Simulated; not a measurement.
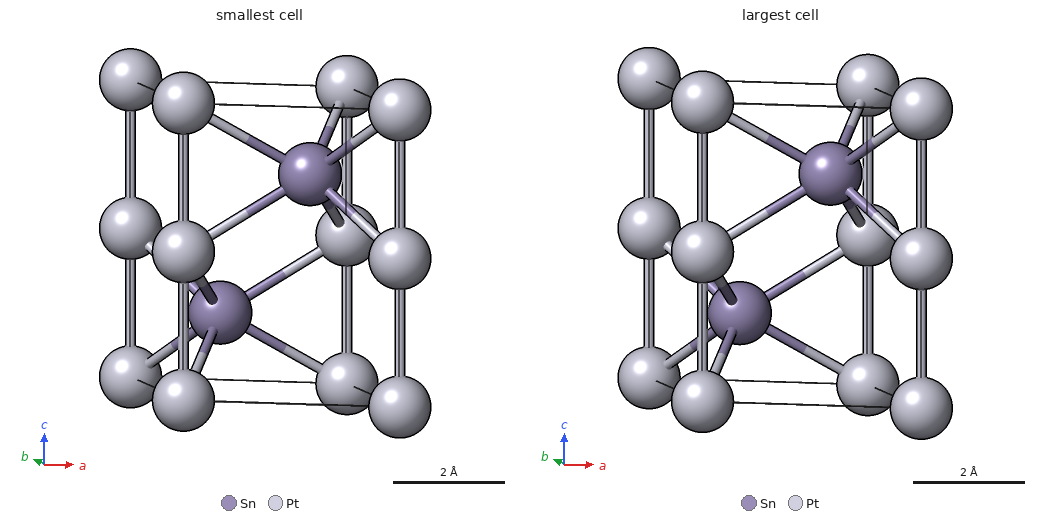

SnPt, nickel arsenide (NiAs) type, space group P6₃/mmc (No. 194), relaxed (cell and atoms, zero pressure) with four choices of dispersion term on top of PBEsol; the smallest and the largest of the relaxed conventional cells are drawn to one scale (sticks follow a distance rule). The start was a structure as deposited in the Crystallography Open Database.

Alike in all runs: unnamed code; functional PBEsol; potentials built-in PAW; cutoff 420 eV; k mesh 8 × 8 × 5 on the run's cell of 4 atoms; occupations fermi-dirac, width 0.05 eV; no spin polarisation; no spin-orbit coupling. All runs are metallic.

| level | volume (Å³/atom) | a (Å) | c (Å) |
| --- | --- | --- | --- |
| D3(BJ) | 19.45 | 4.079 | 5.400 |
| D4 | 19.70 | 4.099 | 5.418 |
| D3(BJ)-ATM | ? | ? | ? |
| none | 20.03 | 4.124 | 5.440 |

Q: Fill in the row of D3(BJ)-ATM.

A: Volume 19.55 Å³/atom; a 4.086 Å; c 5.407 Å. That is between D3(BJ) and D4 in volume.

Q: Order the levels by the relaxed volume, smallest first.

A: D3(BJ) (19.45 Å³/atom), D3(BJ)-ATM (19.55 Å³/atom), D4 (19.70 Å³/atom), none (20.03 Å³/atom). Rows within a few tenths of a per cent can't be told apart.

Caveat: the plane-wave basis is chosen anew once the cell has moved, so the energies of steps on either side of that aren't comparable; pairwise dispersion terms can overbind metals strongly; spin-orbit coupling is left out, which matters for Pt, if less for volumes and forces than for levels.

Timing: 4 timed runs behind this (inputs of 4 atoms) took 14 to 16 s of wall time each, on 2 threads of Arm Neoverse V2. For example: PBEsol+D4 cell relaxation, 14 s; PBEsol+D3(BJ) cell relaxation, 15 s; PBEsol cell relaxation, 16 s. The times give a sense of scale, and aren't a controlled comparison. The hosts were shared, and the program was a development build.
